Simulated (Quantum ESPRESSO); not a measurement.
## Single-point calculation, with input and output: GaP (part 2 of 2)

Continued. System: GaP (4 atoms in the cell). Method: Kohn-Sham DFT of a periodic cell, LDA, PseudoDojo 0.4.1 SR LDA standard, no spin polarisation (Quantum ESPRESSO 7.5); cutoff 1088.45 eV, 8×8×4 k-mesh, fermi-dirac of 0.05 eV. The structure derives from a Materials Project entry.

The program's output, continued
```
          k = 0.0000 0.4330 0.0000 (  6602 PWs)   bands (ev):

    -7.4342  -7.3981  -7.3066  -7.3043  -7.2782  -7.2759  -7.2549  -7.2390
    -7.2293  -7.2115  -3.7095  -2.1565   0.6301   2.5500   3.0341   4.8527
     5.4853   6.3889   8.9797  10.2916  11.3207  12.0541  12.5179  14.3842
    15.1084  16.3677

          k = 0.0000 0.4330 0.1517 (  6613 PWs)   bands (ev):

    -7.4283  -7.4029  -7.3043  -7.2999  -7.2836  -7.2813  -7.2502  -7.2380
    -7.2275  -7.2149  -3.5438  -2.4786   0.8008   2.0847   3.6791   5.0240
     5.8105   6.0832   8.8782   9.5836  10.9461  12.3530  12.6829  13.8829
    15.8760  15.9523

          k = 0.0000 0.4330-0.3033 (  6580 PWs)   bands (ev):

    -7.4150  -7.4150  -7.2964  -7.2964  -7.2899  -7.2899  -7.2415  -7.2415
    -7.2220  -7.2220  -3.0809  -3.0809   1.3240   1.3240   5.0951   5.0951
     5.4930   5.4930   9.1991   9.1991  10.8312  10.8312  14.1831  14.1831
    15.5025  15.5025

          k = 0.0000-0.5774 0.0000 (  6616 PWs)   bands (ev):

    -7.4387  -7.4097  -7.3036  -7.3026  -7.2733  -7.2695  -7.2579  -7.2411
    -7.2251  -7.2094  -3.1629  -2.1713   0.5419   1.7124   3.2125   4.6895
     4.9466   6.2422   8.8405  10.1909  11.1505  12.0115  13.1973  13.7377
    15.4013  16.8545

          k = 0.0000-0.5774 0.1517 (  6588 PWs)   bands (ev):

    -7.4335  -7.4133  -7.3019  -7.2975  -7.2801  -7.2766  -7.2519  -7.2380
    -7.2237  -7.2127  -3.0286  -2.3134   0.4493   1.2789   3.9300   4.8624
     5.4576   5.9328   9.0147   9.0996  11.1306  11.7447  12.6755  13.7660
    16.3702  17.0348

          k = 0.0000-0.5774-0.3033 (  6580 PWs)   bands (ev):

    -7.4225  -7.4225  -7.2948  -7.2948  -7.2862  -7.2862  -7.2412  -7.2412
    -7.2192  -7.2192  -2.6801  -2.6801   0.6621   0.6621   5.2553   5.2553
     5.3360   5.3360   8.9922   8.9922  10.3887  10.3887  14.3094  14.3094
    15.7359  15.7359

          k = 0.1250 0.2165 0.0000 (  6607 PWs)   bands (ev):

    -7.4184  -7.3606  -7.3169  -7.3141  -7.2960  -7.2950  -7.2457  -7.2406
    -7.2284  -7.2179  -4.6376  -2.6787   0.8586   3.9274   4.7216   5.2731
     6.6708   6.6891  10.2823  10.3289  10.9573  11.8720  12.3581  12.8911
    13.7365  14.6689

          k = 0.1250 0.2165 0.1517 (  6592 PWs)   bands (ev):

    -7.4101  -7.3695  -7.3141  -7.3116  -7.2987  -7.2975  -7.2427  -7.2384
    -7.2296  -7.2211  -4.4472  -3.1423   1.5669   4.1423   4.2246   5.3612
     6.3701   6.3884  10.0167  10.4472  11.6577  11.9407  12.0472  12.6205
    14.4120  14.4827

          k = 0.1250 0.2165-0.3033 (  6632 PWs)   bands (ev):

    -7.3901  -7.3901  -7.3086  -7.3086  -7.3022  -7.3022  -7.2377  -7.2377
    -7.2279  -7.2279  -3.9034  -3.9034   2.9180   2.9180   5.1447   5.1447
     5.8193   5.8193  10.6408  10.6408  11.4185  11.4185  12.8053  12.8053
    13.6560  13.6560

          k = 0.1250 0.3608 0.0000 (  6594 PWs)   bands (ev):

    -7.4280  -7.3883  -7.3093  -7.3060  -7.2837  -7.2824  -7.2494  -7.2400
    -7.2304  -7.2153  -3.9876  -2.2539   0.8062   3.0994   3.2924   4.4061
     5.9233   6.0158  10.0547  10.9269  11.1453  12.2168  12.3143  13.8670
    14.3616  15.0416

          k = 0.1250 0.3608 0.1517 (  6602 PWs)   bands (ev):

    -7.4218  -7.3935  -7.3058  -7.3037  -7.2878  -7.2855  -7.2461  -7.2398
    -7.2289  -7.2188  -3.8120  -2.6411   1.1530   2.7100   3.7310   4.5873
     5.6585   6.1072   9.6326  10.6156  11.3592  12.0082  12.8029  13.4205
    14.3192  15.1001

          k = 0.1250 0.3608-0.3033 (  6604 PWs)   bands (ev):

    -7.4072  -7.4072  -7.2998  -7.2998  -7.2921  -7.2921  -7.2412  -7.2412
    -7.2250  -7.2250  -3.3149  -3.3149   1.8684   1.8684   4.9094   4.9094
     5.2668   5.2668  10.0944  10.0944  11.5210  11.5210  13.2318  13.2318
    14.2192  14.2192

          k = 0.1250 0.5052 0.0000 (  6593 PWs)   bands (ev):

    -7.4340  -7.4076  -7.3067  -7.2994  -7.2766  -7.2726  -7.2534  -7.2396
    -7.2284  -7.2127  -3.2271  -2.1074   0.6176   1.9458   3.1993   4.1149
     5.0786   5.6365   9.8945  10.5254  11.0575  12.4258  13.2681  14.0398
    15.2606  15.9130

          k = 0.1250 0.5052 0.1517 (  6595 PWs)   bands (ev):

    -7.4292  -7.4106  -7.3015  -7.2981  -7.2821  -7.2781  -7.2490  -7.2379
    -7.2268  -7.2163  -3.0856  -2.2881   0.5807   1.5038   3.7643   4.4403
     5.2390   5.6135   9.6134  10.1328  11.4270  11.7153  12.2512  14.5062
    15.5397  16.0953

          k = 0.1250 0.5052-0.3033 (  6594 PWs)   bands (ev):

    -7.4189  -7.4189  -7.2938  -7.2938  -7.2880  -7.2880  -7.2409  -7.2409
    -7.2226  -7.2226  -2.7101  -2.7101   0.8596   0.8596   4.5427   4.5427
     5.4772   5.4772   9.5583   9.5583  11.0359  11.0359  13.4495  13.4495
    15.6803  15.6803

          k = 0.2500 0.4330 0.0000 (  6596 PWs)   bands (ev):

    -7.4287  -7.4058  -7.3101  -7.2945  -7.2792  -7.2778  -7.2445  -7.2437
    -7.2296  -7.2172  -3.2833  -2.0546   0.7269   2.2038   3.3113   3.5038
     5.0854   5.2229  10.0477  11.5063  11.8757  12.6010  13.4369  14.2192
    14.5152  14.5819

          k = 0.2500 0.4330 0.1517 (  6590 PWs)   bands (ev):

    -7.4244  -7.4080  -7.3043  -7.2951  -7.2825  -7.2818  -7.2432  -7.2415
    -7.2279  -7.2213  -3.1359  -2.2706   0.7505   1.7589   3.4944   4.1818
     4.7103   5.6934  10.2183  10.6786  11.6346  12.5056  12.8847  13.7146
    14.2339  15.2702

          k = 0.2500 0.4330-0.3033 (  6616 PWs)   bands (ev):

    -7.4152  -7.4152  -7.2944  -7.2944  -7.2882  -7.2882  -7.2405  -7.2405
    -7.2261  -7.2261  -2.7388  -2.7388   1.0932   1.0932   4.0147   4.0147
     5.4834   5.4834   9.9840   9.9840  12.2913  12.2913  13.0471  13.0471
    13.8962  13.8962

          k = 0.2500 0.5774 0.0000 (  6594 PWs)   bands (ev):

    -7.4262  -7.4149  -7.3110  -7.2878  -7.2790  -7.2759  -7.2457  -7.2370
    -7.2347  -7.2182  -2.7241  -2.2322   0.9456   1.5353   2.8791   3.9926
     4.6272   4.7362   9.6877  11.8408  12.0750  13.5684  13.7030  14.4383
    14.7966  15.4664

          k = 0.2500 0.5774 0.1517 (  6585 PWs)   bands (ev):

    -7.4233  -7.4153  -7.3045  -7.2891  -7.2828  -7.2798  -7.2432  -7.2353
    -7.2329  -7.2229  -2.6284  -2.2651   0.7309   1.1533   3.0889   4.3417
     4.6586   5.2428  10.2592  10.8490  11.2014  12.4693  13.4575  14.5423
    15.0020  15.6755

          k = 0.2500 0.5774-0.3033 (  6580 PWs)   bands (ev):

    -7.4181  -7.4181  -7.2913  -7.2913  -7.2877  -7.2877  -7.2379  -7.2379
    -7.2290  -7.2290  -2.4157  -2.4157   0.7005   0.7005   3.6341   3.6341
     5.6610   5.6610   9.7800   9.7800  12.2094  12.2094  13.0501  13.0501
    15.3651  15.3651

     the Fermi energy is     8.0741 ev

!    total energy              =    -333.39301375 Ry
     estimated scf accuracy    <          7.3E-11 Ry
     smearing contrib. (-TS)   =      -0.00000001 Ry
     internal energy E=F+TS    =    -333.39301374 Ry

     The total energy is F=E-TS. E is the sum of the following terms:
     one-electron contribution =    -154.69661159 Ry
     hartree contribution      =     104.62058586 Ry
     xc contribution           =     -90.53472147 Ry
     ewald contribution        =    -192.78226654 Ry

     convergence has been achieved in  10 iterations

     Forces acting on atoms (cartesian axes, Ry/au):

     atom    1 type  1   force =     0.00000000    0.00000000   -0.00034365
     atom    2 type  1   force =     0.00000000    0.00000000   -0.00034365
     atom    3 type  2   force =     0.00000000    0.00000000    0.00034365
     atom    4 type  2   force =     0.00000000    0.00000000    0.00034365

     Total force =     0.000687     Total SCF correction =     0.000002

     Computing stress (Cartesian axis) and pressure

          total   stress  (Ry/bohr**3)                   (kbar)     P=      -29.56
  -0.00020106   0.00000000   0.00000000          -29.58        0.00        0.00
  -0.00000000  -0.00020106   0.00000000           -0.00      -29.58        0.00
   0.00000000   0.00000000  -0.00020067            0.00        0.00      -29.52

=------------------------------------------------------------------------------=
   JOB DONE.
=------------------------------------------------------------------------------=
```

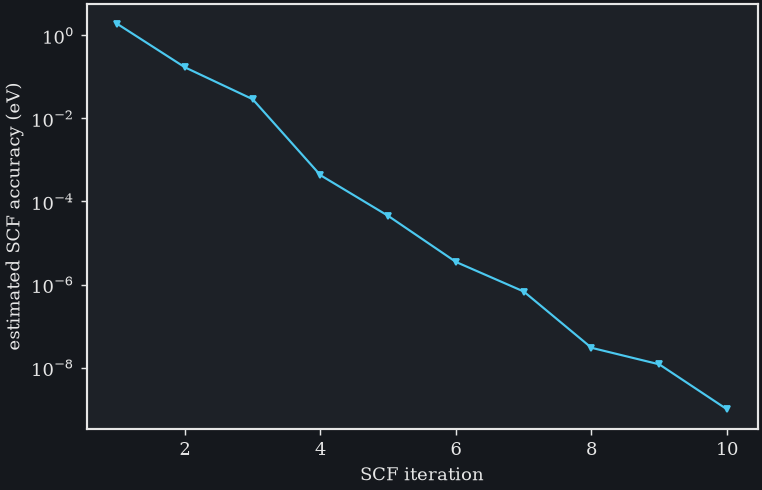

Convergence of the self-consistent field: estimated SCF accuracy against the iteration. The field takes 10 iterations in all.

This output came from the following input.

Input
```
&CONTROL
  calculation = 'scf'
  prefix = 'pwscf'
  outdir = './tmp'
  pseudo_dir = './pseudo'
  tprnfor = .true.
  tstress = .true.
  disk_io = 'nowf'
/
&SYSTEM
  ibrav = 0
  nat = 4
  ntyp = 2
  ecutwfc = 80
  nbnd = 26
  occupations = 'smearing'
  smearing = 'fd'
  degauss = 0.00367493
/
&ELECTRONS
  conv_thr = 8d-10
  electron_maxstep = 120
  mixing_beta = 0.5
/
ATOMIC_SPECIES
Ga    69.7230 Ga.upf
P     30.9738 P.upf
CELL_PARAMETERS angstrom
   3.8417188846    0.0000000000    0.0000000000
  -1.9208594423    3.3270261483    0.0000000000
   0.0000000000    0.0000000000    6.3329327300
ATOMIC_POSITIONS crystal
Ga     0.3333333333    0.6666666667    0.0000544900
Ga     0.6666666667    0.3333333333    0.5000544900
P      0.3333333333    0.6666666667    0.3739455100
P      0.6666666667    0.3333333333    0.8739455100
K_POINTS automatic
8 8 4 0 0 0
```

Run as:
```bash
OMP_NUM_THREADS=1 pw.x -in pw.in > pw.out
```

Summary

- outcome: converged
- space group (tolerance 0.01 Å): P6₃mc (186)
- electrons treated: 36
- free energy: −4536.0430 eV
- Fermi energy: 8.074 eV
- gap on the k-point mesh: 1.20 eV
- pressure: −2.96 GPa
- largest force (length of the vector): 0.009 eV/Å
- hardware: 1 thread of Intel Xeon (Granite Rapids), 128 GiB of memory available, shared host
- wall time: 54 s
- peak memory: 0.17 GiB
